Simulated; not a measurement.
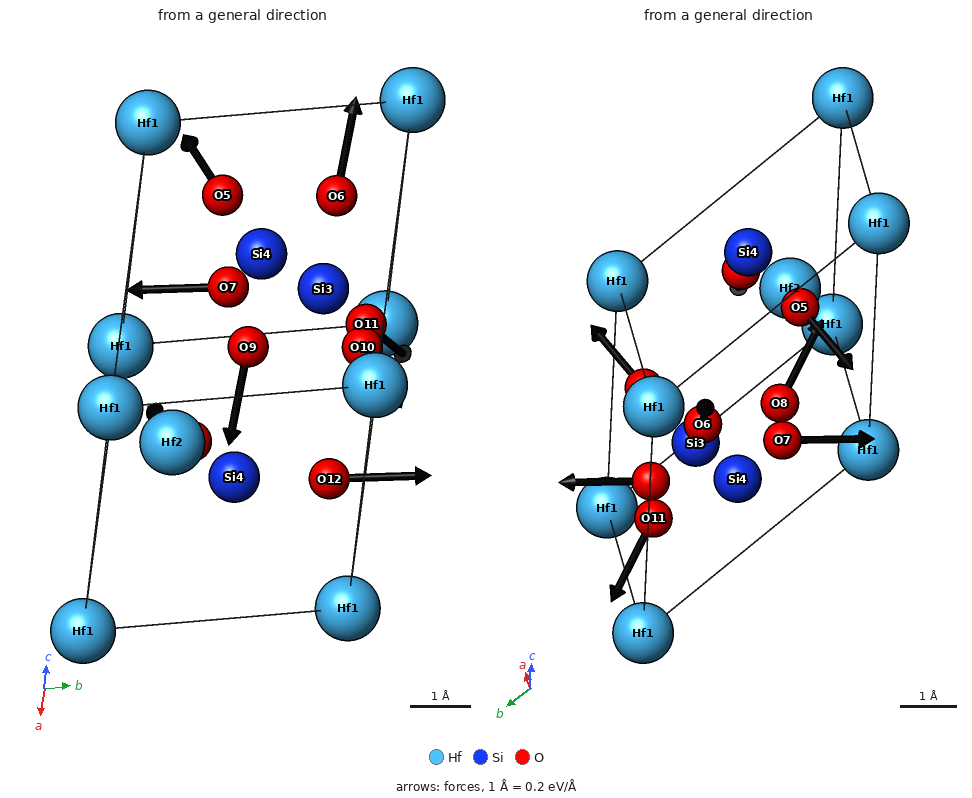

Drawn in the spheres-only manner and seen from two general directions. Atoms at the boundary of the simulation cell (the box) are drawn once for each face, edge or corner they touch. The arrows are the computed forces on the atoms.

System: HfSiO4. Computational set-up: unnamed code, DFT, PBE, plane waves, PAW, plane waves up to 420 eV, a 6×6×6 k-point grid, Fermi-Dirac smearing of 0.02 eV, no spin polarisation.

### Is the structure at rest?

No. The atoms still feel forces of up to about 0.28 eV/Å, far above a usual threshold of 0.01 to 0.03 eV/Å.

It goes back to a structure listed in the Materials Project. The cell was then strained or its atoms displaced on purpose. It was run through an electronic-structure code as a DFT input.

Timing: the PBE single point behind this (12 atoms in its input) needed 3.5 s (wall time) on one NVIDIA H100 GPU, with 2 threads of AMD EPYC 7R13 (Zen 3). The host was shared, so the time is rough. The program was a development build.
